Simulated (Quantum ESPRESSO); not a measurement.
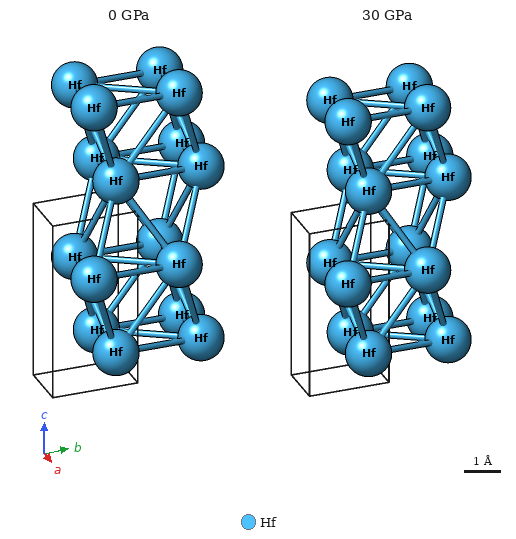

Crystalline Hf (set up in P6_3/mmc), relaxed (cell and atoms) at several target pressures. The picture shows the first and the last member. A ball-and-stick model of the cell of the calculation, repeated 2 × 2 × 2 with one cell outlined, seen slightly off an axis.

Computed with Quantum ESPRESSO 7.5: PBEsol, GBRV 1.5 PBEsol. Settings: plane-wave cutoff 707.5 eV; k-point mesh 10 × 10 × 5; occupations fermi-dirac; smearing width 0.05 eV; no spin polarisation.

| pressure (GPa) | volume (Å³/atom) | a (Å) | c (Å) |
| --- | --- | --- | --- |
| 0 | 21.648 | 3.164 | 4.995 |
| 2 | 21.282 | 3.145 | 4.968 |
| 5 | 20.780 | 3.120 | 4.931 |
| 10 | ? | ? | ? |
| 20 | 18.853 | 3.014 | 4.794 |
| 30 | 17.895 | 2.957 | 4.727 |

Fill in the missing row.

Answer. Murnaghan's form V = V₀(1 + B′P/B₀)^(−1/B′), with V₀ = 21.648 Å³ from the row at zero pressure, fits the other rows with B₀ = 115 GPa and B′ = 3.16 (largest miss 0.007 Å³). At 10 GPa it gives 21.648 × (1 + 3.16 × 10/115)^(−1/3.16) = 20.047 Å³ per atom. The calculation gives 20.046 Å³/atom (a = 3.081 Å, c = 4.878 Å). The estimate is 0.001 Å³/atom too high. From the first member to the last: Hf–Hf 3.164 → 2.957 Å, Hf–Hf 3.094 → 2.915 Å.

The whole series:

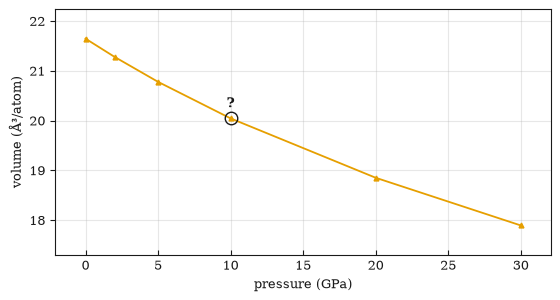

Whether another phase lies lower wasn't checked.

Timing: 6 timed runs behind this (PBEsol cell relaxation; inputs of 2 atoms) took 80 s to 1.9 min of wall time each (median 1.8 min), on 2 MPI ranks of Arm Neoverse V1. Launch command: `OMP_NUM_THREADS=1 mpirun -n 2 pw.x -nk 2 -in pw.in > pw.out`. The hosts were shared with other jobs, which can slow a run.
